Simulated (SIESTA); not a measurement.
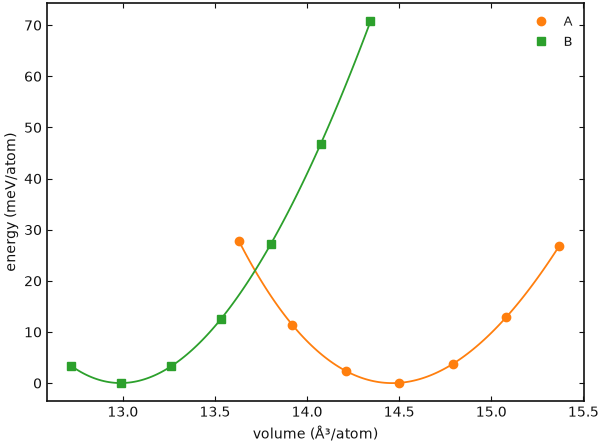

The figure compares two calculations of the energy against volume, each curve from its own zero. The first is for LuN, space group Fm-3m (No. 225).

The cell holds 2 atoms.

Method: DFT in numerical atomic orbitals with pseudopotentials, no spin polarisation; energies at scaled volumes of the given cell, shape and fractions fixed, counted from the fit's minimum, third-order Birch-Murnaghan fit (SIESTA 5.4.2). Level: PBEsol.

```
         setting                                                                     value
          k mesh                                                                  10×10×10
     occupations                                                               Fermi–Dirac
  smearing width                                                                   0.05 eV
      potentials  PseudoDojo 0.4 standard, converted to PSML, two zetas on semicore shells
program settings                                             basis DZP, mesh cutoff 800 Ry
```

In the second, Lu is replaced by Y on all its sites, which gives YN in the same structure. The second calculation uses k mesh 9×9×9.

### Which of A and B is the second calculation, and what did the change do?

A. The equilibrium volume rises from 12.99 to 14.46 Å³/atom (+11 %) and the bulk modulus falls from 188 to 168 GPa (−11 %).

For both, limits of the calculation: mulliken charges of long orbitals.

V0 and the bulk modulus come from third-order Birch–Murnaghan fits.

Run times: of two timed runs behind this (PBEsol equation of state; inputs of 2 atoms), the shorter needed 7.5 min of wall time and the longer 27 min, on one thread of AMD EPYC 7R43 (Zen 3) or Intel Xeon Platinum 8488C (Sapphire Rapids). The hosts were shared, so the times are rough.
